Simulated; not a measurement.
Nb4GaSe8, 52 atoms, a = 10.42 Å, b = 10.42 Å, c = 10.42 Å, α = 90.00°, β = 90.00°, γ = 90.00°.

Space group F-43m; computed without spin polarisation.

Method: DFT LDA, plane waves, PAW.

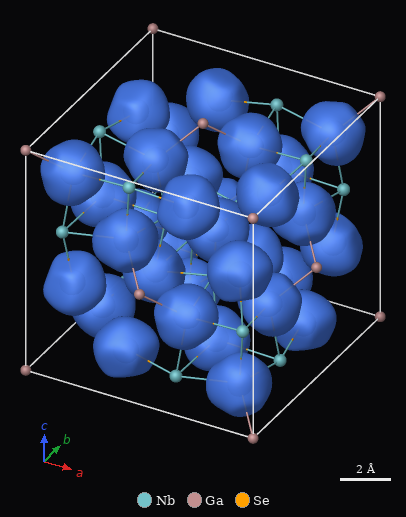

Nb4GaSe8. Isosurface of the electron localisation function at 0.6 (blue), seen at an oblique angle. Core shells and regions of very low density are left out. Sticks mark near contacts.

Core electrons are frozen (PAW), and the valence fields are smoothed inside the atomic spheres.

### What do the ELF domains correspond to?

At this value the surface marks out 16 regions on Se in which the atom's valence shell and bonds are merged and 16 regions wrapped around Se (the valence shell of each), counted in one cell of 52 atoms. Regions shared between cells count once. Profiles from the grid: Ga–Se (2.43 Å): the ELF is about 0.70 at the midpoint. Nb–Se (2.53 Å): the ELF is about 0.40 at the midpoint.

### Does the calculation make it a metal, or give it a gap?

It has no gap at the Fermi level in this calculation; for some compounds with open d or f shells that is a failure of the functional, or of the magnetic order tried, and not a property.

Timing: the run behind this (13 atoms in its input) needed 18 s (wall time) on one thread of Intel Xeon 6975P-C (Granite Rapids). The host was shared, and the program was a development build.
